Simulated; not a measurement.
# Energy of MgS along a strain of the cell

System: MgS (I4/mmm, 2 atoms in the cell).
Method: DFT PBE, scalar-relativistic, plane waves, PAW, no spin polarisation.

The 5 runs differ only in the geometry, by a strain of the cell at fixed fractional positions. Against run 3, the strain is εxx = η and εyy = η. The structure derives from an entry of the Crystallography Open Database.

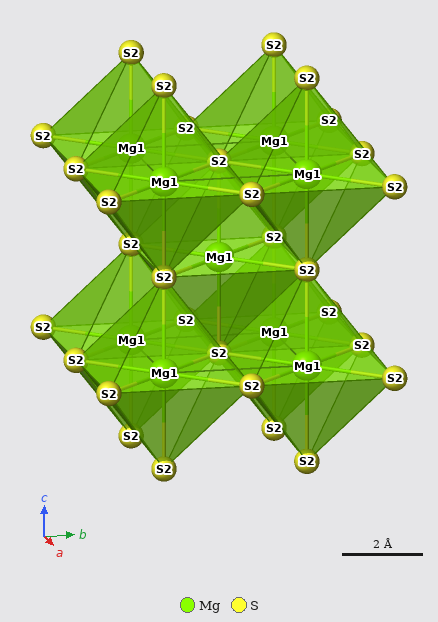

Figure 1. The structure of run 3 (polyhedral view of the cell 2 times as large as that of the calculation, set on its symmetry axes, seen slightly off an axis; polyhedra are completed across the faces of the cell; atoms are numbered from 1 in the order of the input). An atom can appear more than once, as a periodic image.

### Input of run 3
```yaml
crystal:
  lattice:
    - [0.0, 2.60165, 2.4715675]
    - [2.60165, 0.0, 2.4715675]
    - [2.60165, 2.60165, 0.0]
  atoms:
    - { symbol: Mg, position: [0.0, 0.0, 0.0] }
    - { symbol: S, position: [0.5, 0.5, 0.5] }
basis:
  ecutwfc: 420
kpoints:
  mp_grid: { grid: [8, 8, 8] }
hamiltonian:
  xc: pbe
scf:
  occupations: { method: gaussian, width: 0.05 }
output:
  forces: true
  stress: true
  eigenvalues: true
```

Command:
```bash
dft run input.yaml --threads 1 --pin off --max-ram 2560MiB --backend cpu --events-out ev --progress --plain --runs-dir out
```

Lattice vectors (Å) and fractional positions of run 3:
```
   0.000000    2.601650    2.471567
   2.601650    0.000000    2.471567
   2.601650    2.601650    0.000000
Mg  0.000000  0.000000  0.000000
S   0.500000  0.500000  0.500000
```

Run 2 differs from it as follows:
```diff
-    - [0.0, 2.60165, 2.4715675]
-    - [2.60165, 0.0, 2.4715675]
-    - [2.60165, 2.60165, 0.0]
+    - [0.0, 2.53660875, 2.4715675]
+    - [2.53660875, 0.0, 2.4715675]
+    - [2.53660875, 2.53660875, 0.0]
```

### Results, with one run withheld

```csv
run,strain parameter η (%),"free energy per atom, from the lowest run given (meV)",pressure (GPa),gap on the mesh (eV)
1,−5.0000,107.00,17.65,3.10
2,−2.5000,?,?,?
3,0.0000,6.69,6.14,2.67
4,2.5000,0.00,2.29,2.50
5,5.0000,13.36,−0.66,2.37
```

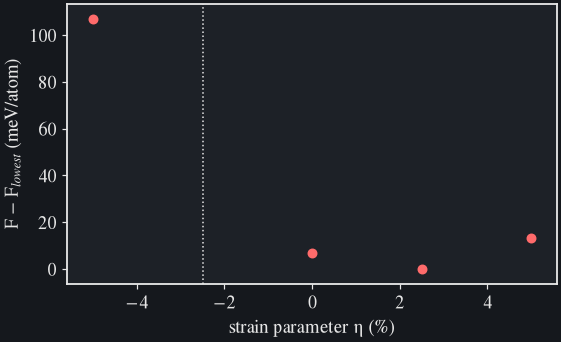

Figure 2. Free energy per atom of the runs given; the dotted line marks run 2.

What should run 2 give?

A quadratic polynomial in the coordinate, fitted to the 4 runs given, misses them by at most 1.95 meV per atom. With x = η − 0.6250, it reads F = 3.1759 − 6.653 x + 2.0909 x² (meV per atom). At run 2 it gives 44.39 meV per atom, and the run itself gives 39.72. The fit has its minimum at η = 2.2159 %. The fit misses that run by 4.67 meV per atom. The gap on the mesh goes, without turning, from 3.10 eV in run 1 to 2.37 eV in run 5; run 2 has 2.86 eV. These are gaps of this functional on this mesh, which can miss the band edges; they aren't the measured gap.

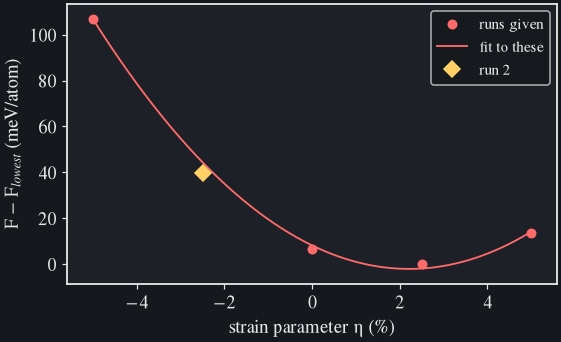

Figure 3. The fit and the withheld run.

### Output, shortened to warnings, some set-up lines, iterations and results (run 2)
```
Basis set: ecut = 420 eV, 609 PW (Γ), exchange–correlation on 48×48×48 points (8 copies of the dense FFT grid, shifted against one another)
Symmetry: 16 space group operations
k-points: 59 of 512
Initial density: superposition of atomic densities (neutral atoms: chi_scale 0, normalization atom), corrected by the library's trained network
[...]
SCF iter   1: F=—  HF=-2828.618249 eV  |F-HF|=—  |Δ(HF+E_count)|=         —  Δρ=6.52e-4  dr2=8.83e-5  ethr=1.77e-3  ⟨swp⟩=6.1  Hψ=4255  notcnv=0
SCF iter   2: F=—  HF=-2828.617726 eV  |F-HF|=—  |Δ(HF+E_count)|=   5.24e-4  Δρ=4.43e-4  dr2=6.30e-5  ethr=5.52e-7  ⟨swp⟩=3.2  Hψ=1795  notcnv=0
SCF iter   3: F=—  HF=-2828.617744 eV  |F-HF|=—  |Δ(HF+E_count)|=   1.87e-5  Δρ=1.64e-4  dr2=7.35e-6  ethr=3.94e-7  ⟨swp⟩=2.0  Hψ=939  notcnv=0
SCF iter   4: F=—  HF=-2828.617750 eV  |F-HF|=—  |Δ(HF+E_count)|=   5.21e-6  Δρ=4.55e-5  dr2=3.13e-7  ethr=4.59e-8  ⟨swp⟩=2.0  Hψ=932  notcnv=0
SCF iter   5: F=—  HF=-2828.617750 eV  |F-HF|=—  |Δ(HF+E_count)|=   4.09e-7  Δρ=2.97e-5  dr2=3.09e-7  ethr=1.96e-9  ⟨swp⟩=2.0  Hψ=1122  notcnv=0
SCF iter   6: F=-2828.617750 eV  HF=-2828.617750 eV  |F-HF|=8.10e-9  |Δ(HF+E_count)|=   1.28e-7  Δρ=5.56e-6  dr2=9.91e-9  ethr=6.25e-10  ⟨swp⟩=2.9  Hψ=2452  notcnv=0
SCF 1 converged in 6 iterations: F = -2828.617750 eV  dr2 = 9.91e-9
SCF converged after 6 iterations
Free energy (F): -2828.617750 eV
Harris-Foulkes:  -2828.617750 eV  (|F-HF|=8.10e-9)
Internal energy: -2828.617750 eV  (E = F + TS)
E sigma→0 (E₀):  -2828.617750 eV
Fermi energy:    9.104562 eV
--- Per-component energies (eV) ---
  E_band       = -312.792749
  E_kinetic    = 188.128479
  E_local      = -1614.999670  (includes V_loc(G=0)·N_el)
  E_nonlocal   = 123.588023
  E_hartree    = 575.979397
  E_xc         = -128.985839
  E_vxc        = -128.696124  (∫ρ·V_xc dr)
  E_paw        = -892.739549  (= ΣΔE_a)
  E_vpaw       = -32.771201  (= ΣTr[D̂ρ^β])
  E_aug_tail   = -0.000001  (compensation charges beyond the density's cutoff)
  E_ewald      = -1079.588591
  E_smearing   = -0.000000  (= −TS)
  E_closure    = -0.000000  (closes the sum)
  Σ components = -2828.617750   (vs F -2828.617750, Δ=0.00e0)
--- Forces (eV/Å), atoms counted from 1 ---
  atom   1  Mg     0.00000000     0.00000000    -0.00000000
  atom   2  S      0.00000000     0.00000000     0.00000000
  max |Σ_I F_I| component: 3.16e-30 eV/Å
--- Stress (GPa, compression-positive) ---
        9.564791       0.000000       0.000000
        0.000000       9.564791       0.000000
        0.000000       0.000000      14.313073
  P = ⅓ Tr σ = 11.1476 GPa (111.476 kbar)
```

Cost: 5 timed runs behind this (PBE single point; inputs of 2 atoms) took 0.72 to 1.2 s of wall time each (median 0.87 s), on one thread of virtual AMD Turin (Zen 5). The hosts were shared, and the program was a development build.
